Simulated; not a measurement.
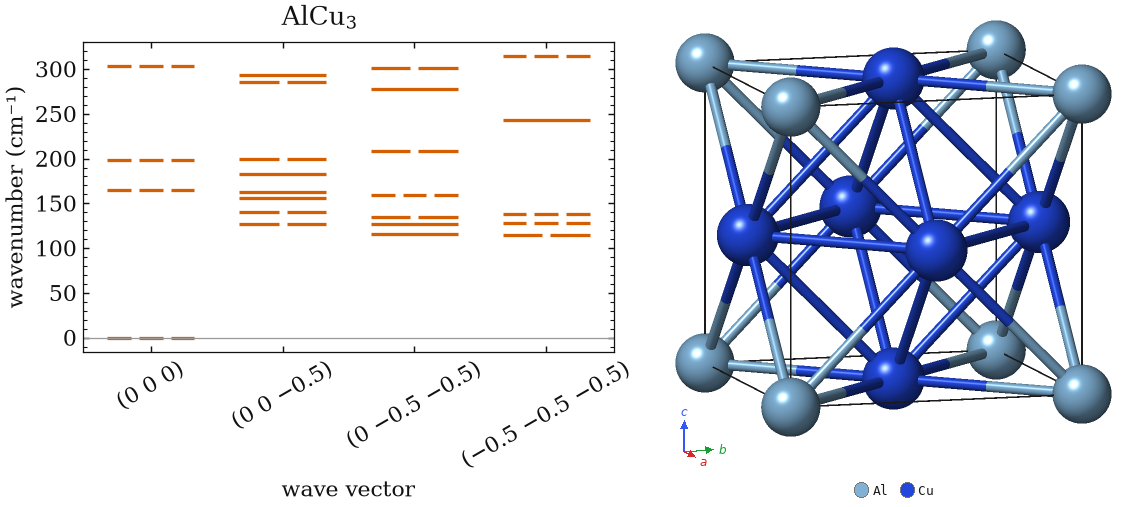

Method: harmonic phonon frequencies at the irreducible points of a q mesh with atoms at rest in the given cell, q in fractions of the reciprocal cell vectors, no long-range term at q = 0, imaginary frequencies are negative, the first points where there are many; plane waves with PAW datasets. Level: PBEsol, no spin polarisation.

```csv
setting,value
wave cutoff,420 eV
k mesh,12×12×12
occupations,Fermi–Dirac
smearing width,0.15 eV
pressure,0 GPa
phonon method,linear response
q mesh,2×2×2
```

Starting cell:
```
CELL_PARAMETERS angstrom
3.63242 0.00000 0.00000
0.00000 3.63242 0.00000
0.00000 0.00000 3.63242
ATOMIC_POSITIONS crystal
Al 0.00000 0.00000 0.00000
Cu 0.50000 0.50000 0.00000
Cu 0.50000 0.00000 0.50000
Cu 0.00000 0.50000 0.50000
```

**Figure.** Phonon frequencies at several wave vectors (in fractions of the reciprocal vectors of the given cell) for AlCu₃, space group Pm-3m (No. 221). Imaginary frequencies are drawn as negative. The cell is drawn beside the plot.

No frequency is imaginary, so the structure is stable to these displacements at the wave vectors computed. The highest mode among the wave vectors computed lies at 314.3 cm⁻¹, at (−0.5 −0.5 −0.5).

Limits of the calculation: levels loosely converged; metal sensitive to the k mesh.

Cost: the PBEsol phonon run behind this needed 13 min on 2 threads of Arm Neoverse V1, with a peak memory of 1.8 GiB. Command: `dft run input.yaml --threads 2 --pin off --max-ram 6144MiB --backend cpu --events-out ev --progress --plain --runs-dir out`. The host was shared with other jobs. The program was a development build.
